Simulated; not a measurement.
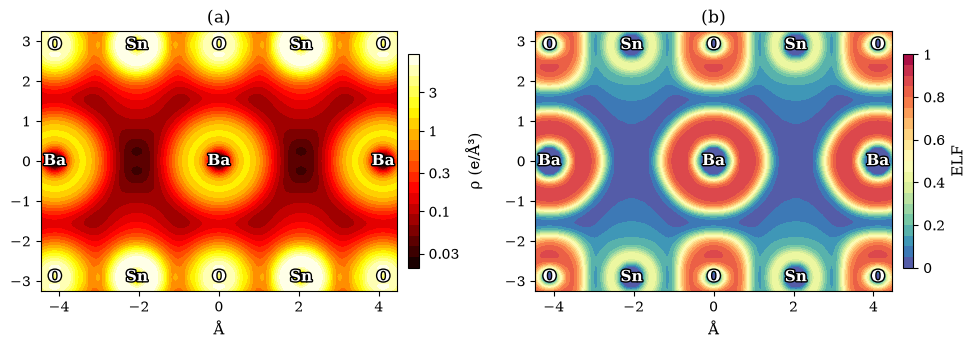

Figure 1: BaSnO3. (a) valence pseudo-density; (b) electron localisation function on the (11̄0) plane of the conventional cell.

Space group Pm-3m; computed pressure about 7 GPa in this cell.

Level of theory: the program Kohn-Sham DFT of a periodic cell, PBE, NC.

The density is the valence pseudo-density of a pseudopotential calculation; it isn't the true density close to the nuclei.

```
Ba Sn O
1.0
     4.10850    0.00000    0.00000
     0.00000    4.10850    0.00000
     0.00000    0.00000    4.10850
Ba Sn O
1 1 3
Direct
  0.50000 0.50000 0.50000
  0.00000 0.00000 0.00000
  0.00000 0.00000 0.50000
  0.00000 0.50000 0.00000
  0.50000 0.00000 0.00000
```

Question: Interpret the plot.

Answer:
- The section cuts through Ba, Sn and O sites.
- Sn–O (2.05 Å): the density is about 0.76 e/Å³ at the midpoint, with its minimum of 0.59 e/Å³ about 1.2 Å from Sn; the ELF peaks at about 0.80 in the valence shell of O, 0.6 Å from its nucleus, and is about 0.20 at the midpoint; no shared electron pair shows on this line.
- Ba–O (2.91 Å): ρ is about 0.17 e/Å³ halfway; the ELF is about 0.10 at the midpoint; a closed-shell, largely ionic contact.
- Between the atoms the lowest density in this plane is 0.03 e/Å³.
- The features right at Ba lie inside the core regions, where the map follows smoothed inner orbitals and isn't to be read closely.

Question: Does the calculation give a band gap?

Answer: It is gapped, with a Kohn–Sham gap of 1.1 eV on the k-point mesh, an upper bound to the gap of this method.

Run time: the PBE single point behind this (5 atoms in its input) took 8.7 s (wall time) on 2 threads of Arm Neoverse V2, with a peak memory of 0.49 GiB. Command: `dft run input.yaml --threads 2 --pin off --max-ram 5120MiB --backend cpu --events-out ev --progress --plain --runs-dir out`. The host was shared, and the program was a development build.
